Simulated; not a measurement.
Te2Rh, space group P-3m1 (No. 164), a = 3.888 Å, b = 3.888 Å, c = 5.182 Å, α = 90.00°, β = 90.00°, γ = 120.00°

| site | Wyckoff | x | y | z |
| --- | --- | --- | --- | --- |
| Te | 2d | 0.3333 | 0.6667 | 0.2661 |
| Rh | 1a | 0.0000 | 0.0000 | 0.0000 |

Source: the end point of a relaxation at fixed volume with the program, DFT PBE+D3(BJ), scalar-relativistic, plane waves, PAW.

> Describe the coordination of Rh.

RhTe6: a slightly distorted octahedron (coordination number 6, S = 0.42; next best trigonal prism, S = 16.5). Bonds: 6 × Rh–Te 2.63 Å. The next neighbour, not counted, lies at 3.89 Å.

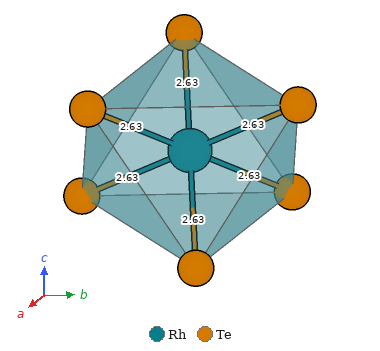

The polyhedron about Rh. The shape measure S (0 to 100) is the computed least-squares distance from an ideal polyhedron; S = 0 means ideal.

Timing: the PBE+D3(BJ) fixed-volume relaxation behind this (3 atoms in its input) needed 51 s on one thread of Arm Neoverse V2. The host was shared with other jobs. The program was a development build.
